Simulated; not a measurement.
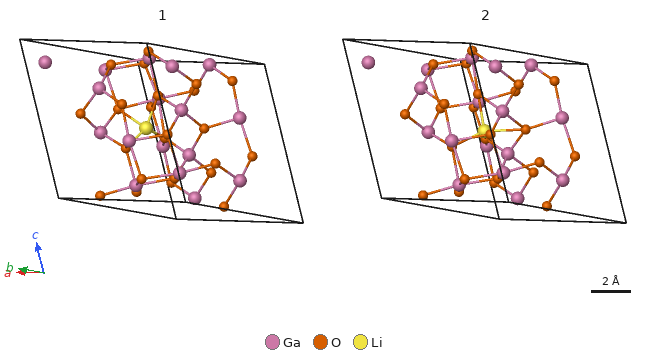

Two geometries of a defect cell of composition LiGa16O24, drawn at one scale. One is the start of a relaxation, the other its converged end. Style: ball-and-stick. Shown: the cell of the calculation (origin shifted), from a free direction.

These are results of an electronic-structure code, DFT PBE, scalar-relativistic, plane waves, PAW, not measurements. Settings: plane-wave cutoff 420 eV; k-point mesh 2 × 2 × 2; occupations gaussian; smearing width 0.02 eV; mesh shifted by (0.5, 0.5, 0.5); collinear spin; atoms relaxed in a fixed cell; force threshold 0.03 eV/Å; at most 40 steps.

Q: Which geometry has the lower energy?

A: Structure 1 is the relaxed one. Atoms near the defect were shaken at random by about 0.05 Å in each direction, so part of the fall in energy undoes that. The energy falls by 2.885 eV per cell of the calculation in 7 geometry steps. Largest force component: 5.6 eV/Å at the start, 0.01 eV/Å at the end. The Li atom moves most: 0.90 Å roughly along +a. Largest moves by element: Li 0.90 Å, Ga 0.26 Å, O 0.19 Å. The cell doesn't change. Among the contacts that change: Li–O 2.144 → 3.080 Å, Li–O 3.161 → 2.239 Å, Ga–Li 1.895 → 2.664 Å, Ga–Li 1.928 → 2.649 Å. New bonds form, among them: Li–O (3.16 → 2.24 Å). Bonds break, among them: Li–O (2.14 → 3.08 Å). Among the angles between lasting bonds that change: Ga–O–Li 179.5° → 145.1°, Ga–O–Li 179.5° → 146.3°, Ga–O–Li 58.6° → 90.3°. The program noted that the starting moments weren't kept.

Limits of the set-up: the k-point mesh is coarse for a cell with partly filled bands; the periodic images lie only 7.6 Å apart, so the values are limited by the cell's size.

Timing: the PBE relaxation behind this (41 atoms in its input) needed 4.4 min on 8 threads of Arm Neoverse V1, with a peak memory of 3.7 GiB. Command: `dft run input.yaml --threads 8 --pin off --max-ram 16384MiB --backend cpu --events-out ev --progress --plain --runs-dir out`. The host was shared, so the time is rough. The program was a development build.
